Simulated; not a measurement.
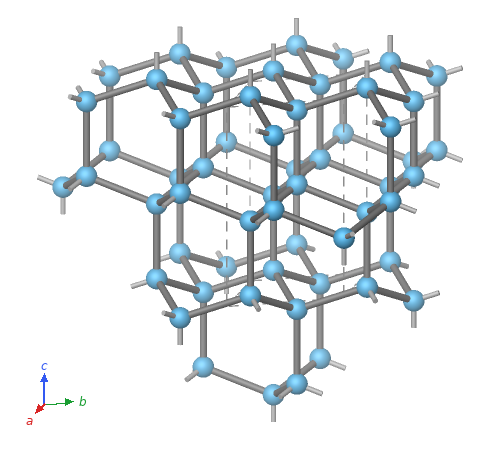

The picture shows a finite piece of the underlying net of a crystal structure, nodes on the atoms' positions. Nodes are coloured by topological kind. Edges to nodes outside the piece are drawn as stubs.

What net is this?

Answer. A uninodal 4-connected, three-periodic net. It is the lon net, known from lonsdaleite, wurtzite and tridymite.

Give point symbol and coordination sequence.

Answer. 6^6, sequence 4, 12, 25, 44, 67, 96.

Where the net comes from. The compound is GaAs (space group P6_3mc, No. 186), taken as the geometry relaxed with DFT PBE, scalar-relativistic, plane waves, PAW. Bonds are taken as As–Ga below 2.8 Å. Simplification: prune 0- and 1-connected atoms, fold 2-connected ones into links. Ga and As are 4-connected nodes.

Cost: the PBE cell relaxation behind this (16 atoms in its input) took 3.3 min of wall time on 2 threads of Arm Neoverse V1, with a peak memory of 1.4 GiB. The host was shared with other jobs. The program was a development build.
